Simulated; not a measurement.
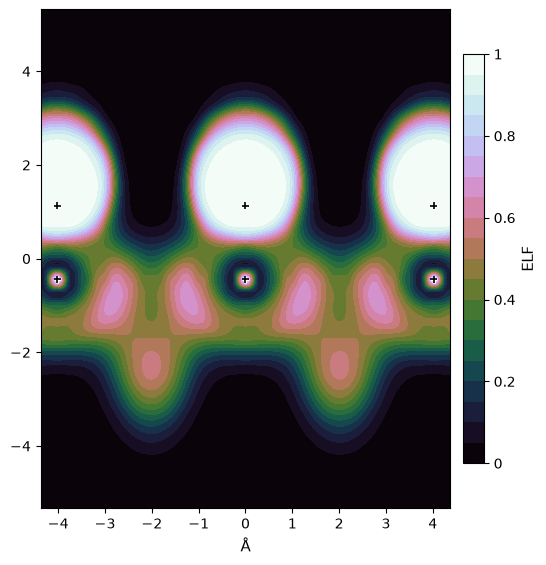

The ELF on a plane through atoms (crosses mark nuclei in the plane).

Computed with DFT PBE+D3(BJ), scalar-relativistic, plane waves, PAW.

Candidates:
A. MoS₂, a = 5.43 Å, b = 3.13 Å, c = 17.59 Å, α = 90.00°, β = 92.95°, γ = 90.00°. Space group C2/m; not relaxed (largest force 0.9 eV/Å); computed without spin polarisation; PAW files of the earlier set (soft_1).
B. Ge₂H (slab), a = 4.02 Å, b = 4.02 Å, c = 16.18 Å, α = 90.00°, β = 90.00°, γ = 120.00°. Relaxed with some atoms or directions held in place (force components of up to 0.5 eV/Å remain); PAW files of the earlier set (soft_1); spin-polarised.

Which system is this?

Candidate B: Ge₂H on the (100) plane of the calculation cell, a cut from vacuum to vacuum, which holds Ge and H. Ge–H (1.57 Å): the ELF climbs to about 1 towards the hydrogen.

Timing: of two timed runs behind this (inputs of 3 to 9 atoms), the shorter took 15 s of wall time and the longer 25 s, on 1 to 4 threads of AMD EPYC 7R43 (Zen 3) or Intel Xeon 6975P-C (Granite Rapids). The hosts were shared, and the program was a development build.
